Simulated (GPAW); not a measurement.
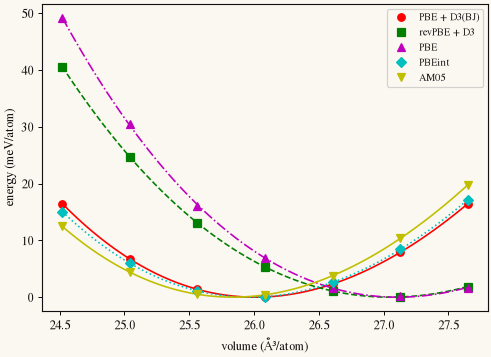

The figure shows the energy against volume, with one curve for each functional, for PbS (space group Fm-3m).

Method: PAW DFT in plane waves, on a grid or in atomic orbitals, no spin polarisation; energies at scaled volumes of the given cell, shape and fractions fixed, counted from the fit's minimum, third-order Birch-Murnaghan fit (GPAW 26.7.0). All runs: no spin polarisation.

```tsv
setting	value
k mesh	6×6×6
occupations	Fermi–Dirac
smearing width	0.05 eV
wave cutoff	600 eV
```

Settings that differ: PBE + D3(BJ): potentials GPAW-PAW-data-sets-(gpaw-data-1.2.1); revPBE + D3: potentials GPAW-PAW-data-sets-(gpaw-data-1.2.1); PBE: potentials JTH-PAW-2.0; PBEint: potentials PAW-data-sets-made-by gpaw-setup-for-the-functional; AM05: potentials PAW-data-sets-made-by gpaw-setup-for-the-functional.

The numbers behind the figure:

PBE + D3(BJ):
| volume (Å³/atom) | energy (meV/atom) |
| --- | --- |
| 24.52 | 16.48 |
| 25.04 | 6.76 |
| 25.56 | 1.38 |
| 26.09 | 0.02 |
| 26.61 | 2.31 |
| 27.13 | 7.93 |
| 27.65 | 16.45 |

revPBE + D3:
| volume (Å³/atom) | energy (meV/atom) |
| --- | --- |
| 24.52 | 40.59 |
| 25.04 | 24.71 |
| 25.56 | 13.06 |
| 26.09 | 5.30 |
| 26.61 | 1.07 |
| 27.13 | 0.07 |
| 27.65 | 1.85 |

PBE:
| volume (Å³/atom) | energy (meV/atom) |
| --- | --- |
| 24.52 | 49.12 |
| 25.04 | 30.57 |
| 25.56 | 15.99 |
| 26.09 | 6.89 |
| 26.61 | 1.60 |
| 27.13 | 0.14 |
| 27.65 | 1.67 |

PBEint:
| volume (Å³/atom) | energy (meV/atom) |
| --- | --- |
| 24.52 | 15.07 |
| 25.04 | 6.00 |
| 25.56 | 1.10 |
| 26.09 | 0.07 |
| 26.61 | 2.61 |
| 27.13 | 8.45 |
| 27.65 | 17.16 |

AM05:
| volume (Å³/atom) | energy (meV/atom) |
| --- | --- |
| 24.52 | 12.45 |
| 25.04 | 4.42 |
| 25.56 | 0.50 |
| 26.09 | 0.39 |
| 26.61 | 3.77 |
| 27.13 | 10.40 |
| 27.65 | 19.78 |

Note: outside data set cut short (PBE); spin-orbit coupling left out, heavy elements.

Wall times with 2 atoms in the input: PBE+D3(BJ) equation of state, 45 s; revPBE+D3 equation of state, 45 s; PBE equation of state, 49 s; PBEint equation of state, 77 s; AM05 equation of state, 78 s. They ran on one thread of various AMD EPYC, Arm Neoverse and Intel Xeon processors. Each time covers all that its run computed. The hosts were shared with other jobs.
